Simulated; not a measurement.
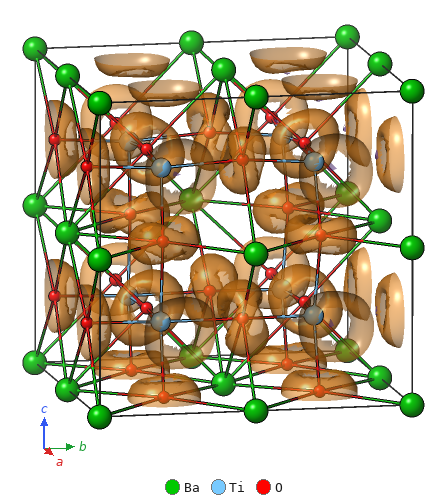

The picture shows: A barium vacancy in BaTiO3 (40-site supercell, charge −1 at the neutral defect's positions). Change of density from the neutral defect, for each electron added, positive where density is gained: orange surfaces at +0.004 and purple ones at −0.004 1/Å³, in the supercell (defect at the centre) seen slightly off an axis (the regions close to the nuclei are left out). Cores are masked to 1.0 Å (Ba), 1.0 Å (Ti) and 0.6 Å (O).

Host space group R3m; k mesh 3×3×3, Gaussian smearing of 0.05 eV; spin-polarised; the charge is compensated by a uniform background, with no correction for the cell's size. Periodic copies of the defect are only 8.0 Å apart, so its states may overlap. The defect started at one place with small seeded moments; other sites and spin states weren't tried.

Method: DFT PBE, scalar-relativistic, plane waves, PAW.

Core electrons are frozen (PAW), so the fields are smoothed inside the atomic spheres.

**Does the defect hold the charge?**

The map is the change of the whole density, so it holds the host's screening as well as the carrier: under 10 % of it stands above the even share that like atoms far from the site hold, and about 40 % lies on the twelve atoms within 3.0 Å of the site, out of 39.
- Shares are sums over atomic cells sized by the Bader volumes.
- The moment goes from 0.5 to 0.0 μB; a value that isn't whole means levels partly filled under the smearing.
- The charged cell has no gap at its Fermi level and the moment changes by less than the charge: the charge is exchanged largely with partly filled bands or levels, so in this small cell it isn't a clean charge state of the defect, whatever the isolated defect does.
- The neutral cell has no gap at its Fermi level: its highest electrons sit in a partly filled band, so moments needn't be whole; PBE's narrow gaps, its spreading of carriers and the small cell can add to this.

Run times: 7.2 min (charged defect), 20 s (perfect supercell) and 8.4 min (neutral defect), on 4 threads of Arm Neoverse V2, with other jobs on the host.
